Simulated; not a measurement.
# HgS: what the fields show

```yaml
crystal:
  lattice:
    - [5.91464, 0.00000, 0.00000]
    - [0.00000, 0.00000, -5.91464]
    - [0.00000, 5.91464, 0.00000]
  atoms:
    - { symbol: Hg, position: [0.50000, 0.50000, 0.00000] }
    - { symbol: Hg, position: [0.00000, 0.50000, 0.50000] }
    - { symbol: Hg, position: [0.00000, 0.00000, 0.00000] }
    - { symbol: Hg, position: [0.50000, 0.00000, 0.50000] }
    - { symbol: S, position: [0.25000, 0.75000, 0.25000] }
    - { symbol: S, position: [0.75000, 0.75000, 0.75000] }
    - { symbol: S, position: [0.75000, 0.25000, 0.25000] }
    - { symbol: S, position: [0.25000, 0.25000, 0.75000] }
```

Space group F-43m.

Theory: DFT PBE+D3(BJ), scalar-relativistic, plane waves, PAW.

The density is the valence pseudo-density of a PAW calculation; it isn't the true density close to the nuclei.

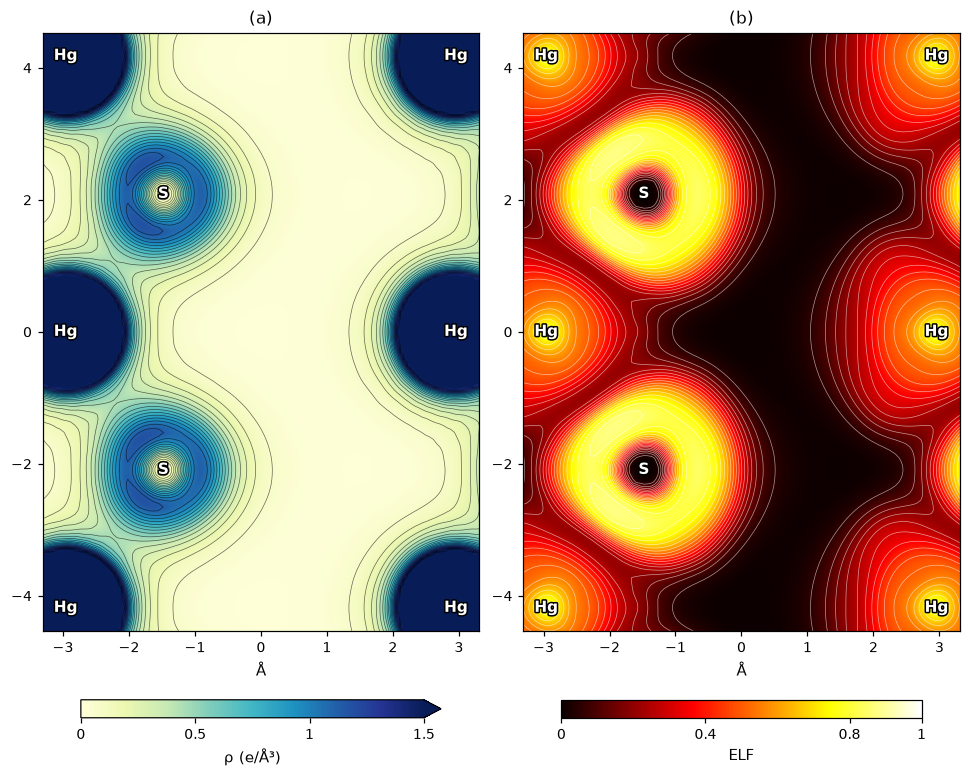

Figure 1. (a) valence pseudo-density; (b) electron localisation function on the (110) plane of the conventional cell.

Interpret the plot.

Answer.
- Atoms in the plane: Hg and S.
- Hg–S (2.56 Å): the density is about 0.45 e/Å³ at the midpoint; the ELF peaks at about 0.90 in the valence shell of S, 0.8 Å from its nucleus, and drops to about 0.20 between the two atoms.
- Between the atoms the lowest density in this plane is 0.009 e/Å³.
- The features right at Hg lie inside the PAW spheres, where the map follows smoothed inner orbitals and isn't to be read closely.

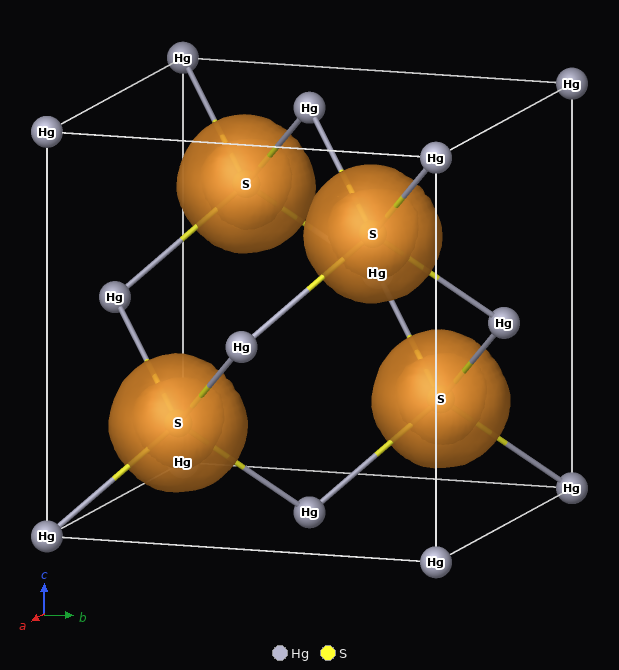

Figure 2. Isosurface of the electron localisation function at 0.8 (orange), seen slightly off an axis. Only the valence region is drawn (cores and ρ < 0.01 e/Å³ removed). Sticks mark near contacts.

Describe the localisation domains.

Answer. The ELF exceeds this value in four regions wrapped around S (the valence shell of each), counted in one cell of 8 atoms. Any copies at cell faces, edges or corners count once.

Does the calculation give a band gap?

Answer. It has no gap at the Fermi level at this level of theory.

Time and hardware: a run of the PBE+D3(BJ) cell relaxation behind this (2 atoms in its input) took 39 s of wall time on one thread of Arm Neoverse N1, with a peak memory of 0.38 GiB. The command was `dft run input.yaml --threads 1 --pin off --max-ram 2560MiB --backend cpu --events-out ev --progress --plain --runs-dir out`. The host was shared with other jobs. The program was a development build.
